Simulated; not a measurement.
Input of the run:

```yaml
crystal:
  lattice:
    - [3.3211509288, 0.0, 0.0]
    - [-1.6605754644, 2.8762010742, 0.0]
    - [0.0, 0.0, 36.0444960177]
  atoms:
    - { symbol: Mo, position: [0.3333333333, 0.6666666667, 0.09443561] }
    - { symbol: Mo, position: [0.3333333333, 0.6666666667, 0.71745769] }
    - { symbol: Mo, position: [0.6666666667, 0.3333333333, 0.28254231] }
    - { symbol: Mo, position: [0.6666666667, 0.3333333333, 0.90556439] }
    - { symbol: Se, position: [0.6666666667, 0.3333333333, 0.04853547] }
    - { symbol: Se, position: [0.6666666667, 0.3333333333, 0.67161691] }
    - { symbol: Se, position: [0.3333333333, 0.6666666667, 0.2366364] }
    - { symbol: Se, position: [0.3333333333, 0.6666666667, 0.85966561] }
    - { symbol: Se, position: [0.6666666667, 0.3333333333, 0.14033439] }
    - { symbol: Se, position: [0.6666666667, 0.3333333333, 0.7633636] }
    - { symbol: Se, position: [0.3333333333, 0.6666666667, 0.32838309] }
    - { symbol: Se, position: [0.3333333333, 0.6666666667, 0.95146453] }
hamiltonian:
  xc: pbe
  pseudopotentials: { kind: paw }
kpoints:
  mp_grid: { grid: [9, 9, 1] }
  band_path:
    path:
      - [[0.0, 0.0, 0.0], [0.5, 0.0, 0.0], [0.3333333333, 0.3333333333, 0.0], [0.0, 0.0, 0.0], [0.0, 0.0, 0.5], [0.5, 0.0, 0.5], [0.3333333333, 0.3333333333, 0.5], [0.0, 0.0, 0.5]]
      - [[0.5, 0.0, 0.5], [0.5, 0.0, 0.0]]
      - [[0.3333333333, 0.3333333333, 0.0], [0.3333333333, 0.3333333333, 0.5]]
    npoints: 10
scf:
  occupations: { method: fermi_dirac, width: 0.05 }
  n_extra_bands: 30
output:
  forces: true
  stress: true
  eigenvalues: true
  fatbands: false
  write_density: true
  write_potential: true
  elf: true
  volumetric_format: npy
```

System: a slab of MoSe₂, 12 atoms in the cell.

Method: PBE, built-in PAW, no spin polarisation, no spin-orbit coupling, 9×9×1 k mesh, 420 eV cutoff, Fermi-Dirac smearing of 0.05 eV.

What will the band structure look like? The path is Γ–M–K–Γ.

A semiconductor. The gap along this path is 1.17 eV and indirect, from the valence-band top at Γ to the conduction-band bottom between K and Γ; the smallest direct gap is 1.39 eV, at K. At K the lowest conduction band lies only 0.01 eV higher. The top valence level at Γ is a single band, not degenerate (spin aside). The next level lies only 0.12 eV lower. The top valence band spans 1.1 eV and the lowest conduction band 1.4 eV. The direct gaps are 1.39 eV at K, 2.52 eV at M and 2.58 eV at Γ.

Spin-orbit coupling is left out, which matters for Mo and Se. The spacing between the layers, which shifts such gaps, was taken as given. LDA, GGA and most meta-GGA functionals understate gaps.

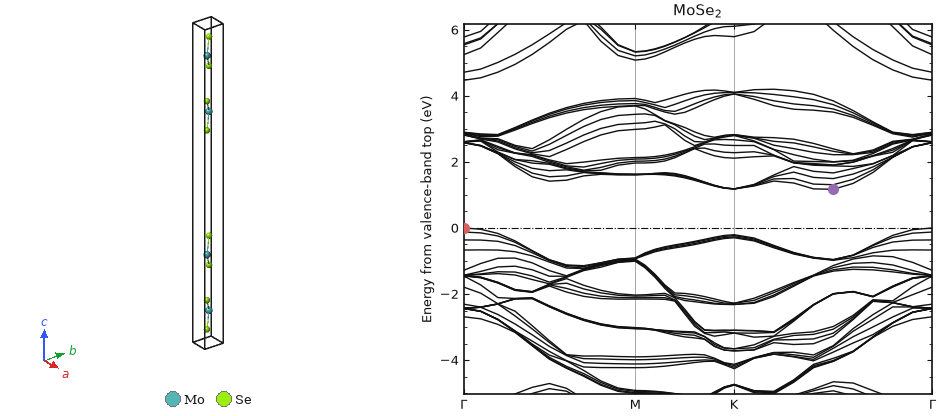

Band structure, beside the structure. Energies are counted from the top of the valence band.

A run of the PBE band structure behind this (12 atoms in its input) needed 34 s on 4 threads of Intel Xeon Platinum 8259CL (Skylake/Cascade Lake), with a peak memory of 2.5 GiB. The command was `dft run input.yaml --threads 4 --pin off --max-ram 11264MiB --backend cpu --events-out ev --progress --plain --runs-dir out`. The host was shared, and the program was a development build.
